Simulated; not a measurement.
# Calculations on SnO2

Part 1: Relaxation

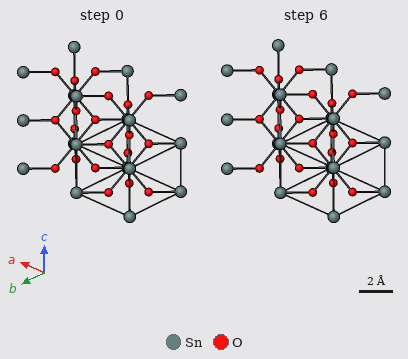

The structure of a crystal of SnO₂ (set up in Pnnm) before (left) and after (right) a relaxation, at one scale.

The picture is a ball-and-stick view of the cell of the calculation, repeated 2 × 1 × 2 with one cell outlined, seen from a free direction.

Case: biaxial strain in the a-b plane of -6.0 %; c and atoms relaxed.

These are results of DFT PBEsol, scalar-relativistic, plane waves, PAW, not measurements. (plane-wave cutoff 420 eV; k-point mesh 6 × 6 × 8; occupations gaussian; smearing width 0.02 eV; no spin polarisation; cell relaxed at fixed a, b, gamma; force threshold 0.008 eV/Å; at most 40 steps)

Q: What changed between the two?

A: The largest moves relative to the cell, 0.010 Å, are those of O atoms. Sn stays in place. The drawn cell changes as follows: a unchanged at 4.483 Å, b unchanged at 4.484 Å, c 3.328 → 3.385 Å (+1.7 %); the volume changes by +1.7 %. Some distances before and after: O–Sn 2.063 → 2.080 Å, O–Sn 1.951 → 1.961 Å. The space group, which depends on the tolerance, stays P4_2/mnm (No. 136). The energy falls by 4.7 meV per atom in 4 accepted moves (6 points after the start). Largest force component: 0.14 eV/Å at the start, 0.00016 eV/Å at the end. Pressure: 18.51 GPa at the start and 13.44 GPa at the end. At 2 points the geometry stayed and the basis and grid were re-selected for the new cell (energy shift of 1.3 meV per atom at most each time).

Part 2: Relaxation

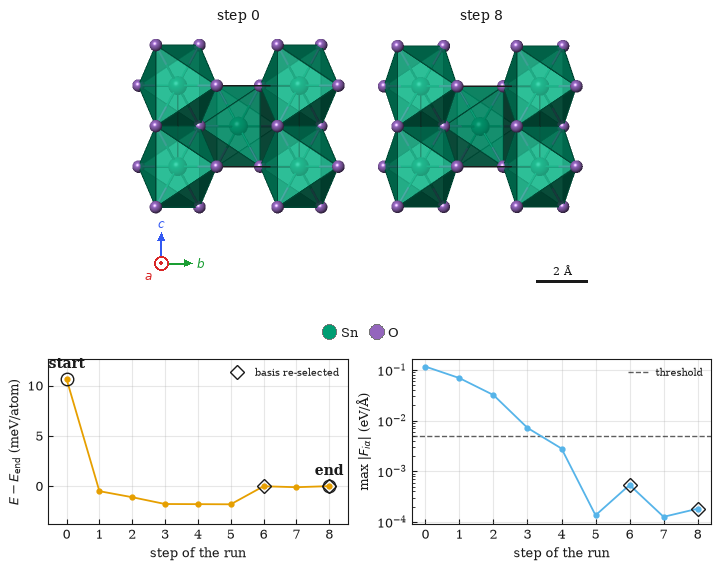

First and last geometry of a relaxation of a crystal of SnO2 (set up in Pnnm), with the history of the run. A polyhedral model of the cell of the calculation, seen along the a axis.

All numbers below come from DFT PBEsol, scalar-relativistic, plane waves, PAW.

Input file:
```yaml
crystal:
  lattice:
    - [4.788004, 0.0, 0.0]
    - [0.0, 4.866582, 0.0]
    - [0.0, 0.0, 3.240898]
  atoms:
    - { symbol: Sn, position: [0.5, 0.5, 0.5] }
    - { symbol: Sn, position: [0.0, 0.0, 0.0] }
    - { symbol: O, position: [0.291855, 0.321042, 0.0] }
    - { symbol: O, position: [0.791855, 0.178958, 0.5] }
    - { symbol: O, position: [0.208145, 0.821042, 0.5] }
    - { symbol: O, position: [0.708145, 0.678958, 0.0] }
basis:
  ecutwfc: 420
kpoints:
  mp_grid: { grid: [6, 6, 8] }
hamiltonian:
  xc: pbesol
scf:
  occupations: { method: gaussian, width: 0.02 }
output:
  forces: true
  stress: true
  eigenvalues: true
relax:
  adjacent_minimum: "off"
  f_tol: 0.005
  max_steps: 80
  cell: { stress_tol: 0.05 }
```

Run as
```bash
dft run input.yaml --threads 1 --pin off --max-ram 2560MiB --backend cpu --events-out ev --progress --plain --runs-dir out
```

### What do the curves and the structures tell?

It converged. The largest moves relative to the cell, 0.098 Å, are those of O3, O4, O5 and O6. O3 goes along [1 −1 0]. Sn stays in place. The volume changes by −3.3 %, with a 4.788 → 4.769 Å (−0.4 %), b 4.867 → 4.770 Å (−2.0 %), c 3.241 → 3.212 Å (−0.9 %). Among the contacts that change: Sn1–O4 2.096 → 2.066 Å, Sn1–O3 2.092 → 2.070 Å. The space group (tolerance 0.01 Å) goes from Pnnm (No. 58) to P4_2/mnm (No. 136). After 6 accepted moves (8 points after the start) the energy has fallen by 10.7 meV per atom. Largest force component: 0.12 eV/Å at the start, 0.00018 eV/Å at the end. Pressure: −6.33 GPa at the start and −0.01 GPa at the end. At 2 points the geometry stayed and the basis and grid were re-selected for the new cell (energy shift of 1.8 meV per atom at most each time).

Part 3: A change

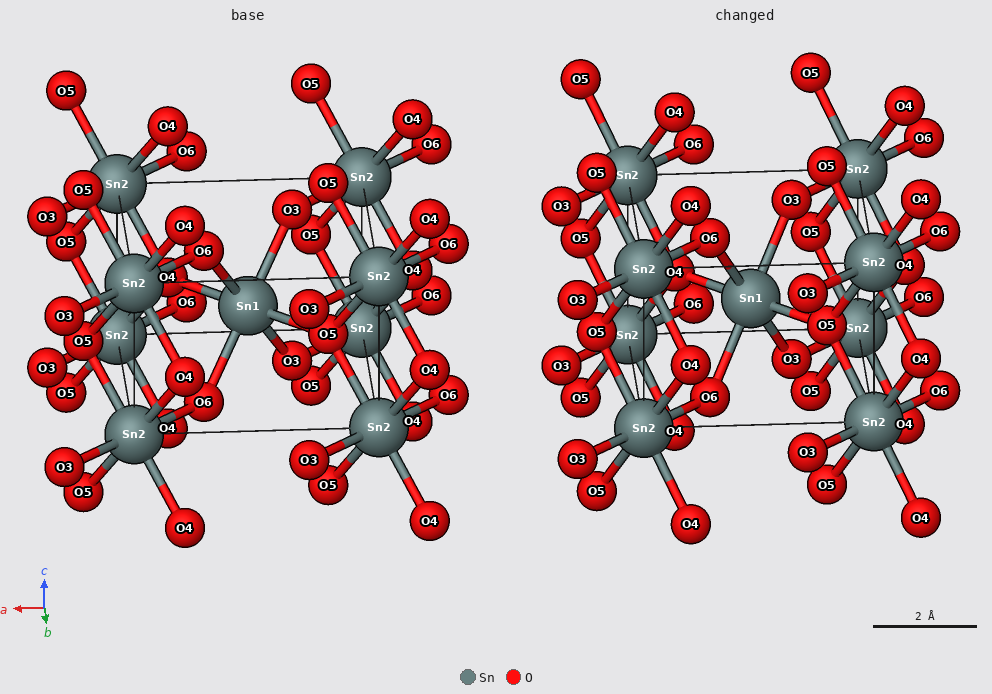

Left: solid SnO₂. Right: the same structure after one change, at the same scale. A ball-and-stick model of the cell of the calculation, seen from a free direction.

Level of theory: DFT PBEsol, scalar-relativistic, plane waves, PAW. Set-up: plane-wave cutoff 420 eV; k-point mesh 6 × 6 × 8; occupations gaussian; smearing width 0.02 eV; no spin polarisation.

Which change leads from the left to the right?

Biaxial strain in the a–b plane, −6.0 %, is applied. The c axis and the atoms are relaxed.

How do the computed properties respond?

It costs 87.5 meV per atom. Pressure: 0.0 GPa before, 13.4 GPa after. The principal stresses (compression positive) are 0.0 GPa along c and 20.2 GPa across it. The drawn cell changes as follows: a 4.769 → 4.483 Å (−6.0 %), b 4.770 → 4.484 Å (−6.0 %), c 3.212 → 3.385 Å (+5.4 %); the volume changes by −6.9 %. The largest moves relative to the cell, 0.019 Å, are those of O3, O4, O5 and O6. O4 goes along [1 −1 0]. Sn stays in place. Some distances before and after: O–Sn 2.069 → 1.961 to 2.080 Å. The space group, which depends on the tolerance, stays P4_2/mnm (No. 136).

Part 4: Series

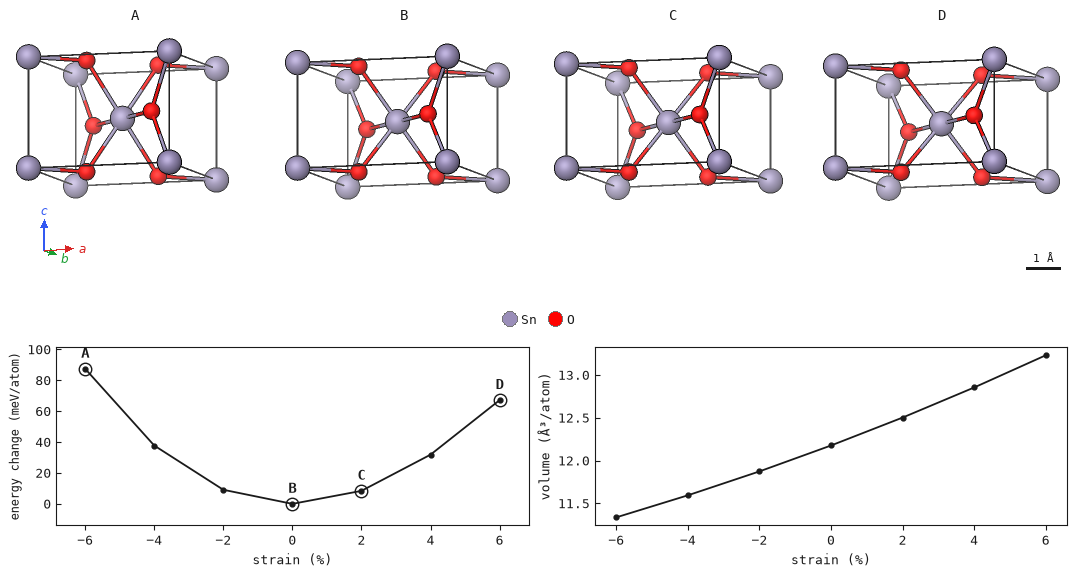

Members of a series of calculations on a crystal of SnO$_{2}$ (set up in Pnnm), marked on the first curve. Style: ball-and-stick. Shown: the cell of the calculation, from a free direction.

These are results of DFT PBEsol, scalar-relativistic, plane waves, PAW, not measurements. Set-up: plane-wave cutoff 420 eV; k-point mesh 6 × 6 × 8; occupations gaussian; smearing width 0.02 eV; no spin polarisation.

**Describe the series.**

Biaxial strain in the a–b plane, c and atoms relaxed. A (strain −6.0 %): energy change 87.5 meV/atom, volume 11.34 Å³ per atom. B (strain 0.0 %): energy change 0.0 meV/atom, volume 12.18 Å³ per atom. C (strain 2.0 %): energy change 8.4 meV/atom, volume 12.50 Å³ per atom. D (strain 6.0 %): energy change 67.2 meV/atom, volume 13.23 Å³ per atom. The rest compares A with D. The volume changes by +16.7 %, with a 4.483 → 5.055 Å (+12.8 %), b 4.484 → 5.056 Å (+12.8 %), c 3.385 → 3.106 Å (−8.2 %). Some distances before and after: O–Sn 1.961 → 2.211 Å, O–Sn 2.080 → 2.067 Å.

Part 5: Series

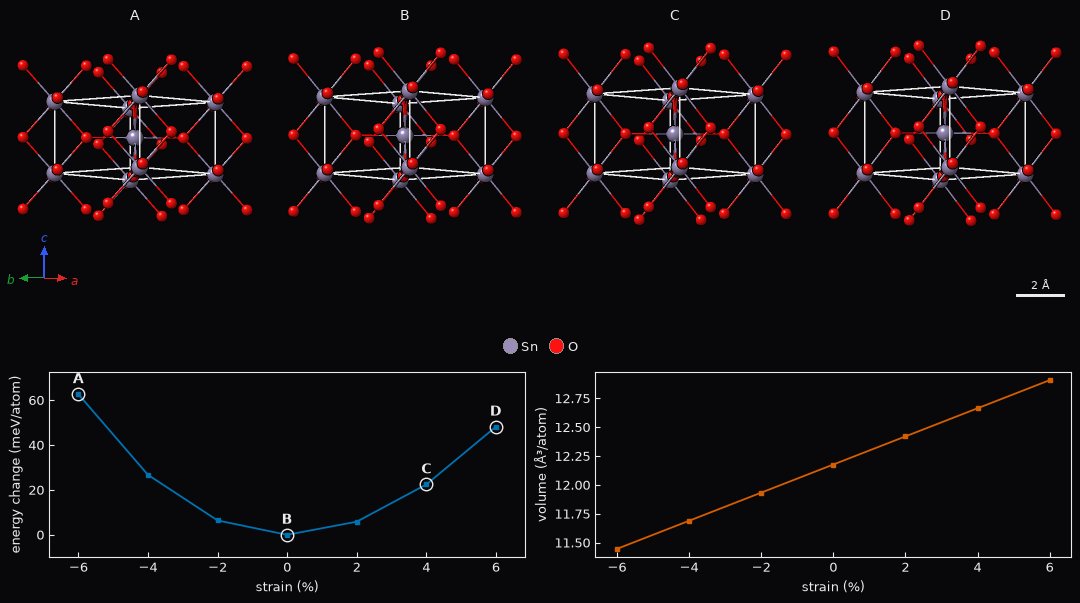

Members of a series of calculations on solid SnO$_{2}$ (set up in Pnnm), marked on the first curve. The picture is a ball-and-stick view of the cell of the calculation, seen from a free direction.

The calculation used an electronic-structure code, DFT PBEsol, scalar-relativistic, plane waves, PAW. Settings: plane-wave cutoff 420 eV; k-point mesh 6 × 6 × 8; occupations gaussian; smearing width 0.02 eV; no spin polarisation.

**Which kind of strain is it, and how does the structure respond?**

Strain along c alone, the other axes held, atoms relaxed. A (strain −6.0 %): energy change 62.6 meV/atom, volume 11.45 Å³ per atom. B (strain 0.0 %): energy change 0.0 meV/atom, volume 12.18 Å³ per atom. C (strain 4.0 %): energy change 22.4 meV/atom, volume 12.66 Å³ per atom. D (strain 6.0 %): energy change 48.2 meV/atom, volume 12.91 Å³ per atom. The rest compares A with D. Cell: a unchanged at 4.769 Å, b unchanged at 4.770 Å, c 3.019 → 3.405 Å (+12.8 %). Volume +12.8 %. Among the bonded contacts that change: O–Sn 2.013 → 2.139 Å, O–Sn 2.041 → 2.077 Å.

Wall time of the runs with 6 atoms in the input, where recorded: PBEsol single point, 11 s; PBEsol relaxation (6 runs), 20 to 25 s each; PBEsol cell relaxation (7 runs), 53 to 98 s each. They ran on one thread of Arm Neoverse V1 or Arm Neoverse V2. The times give a sense of scale, and aren't a controlled comparison. The hosts were shared, so the times are rough. The program was a development build.
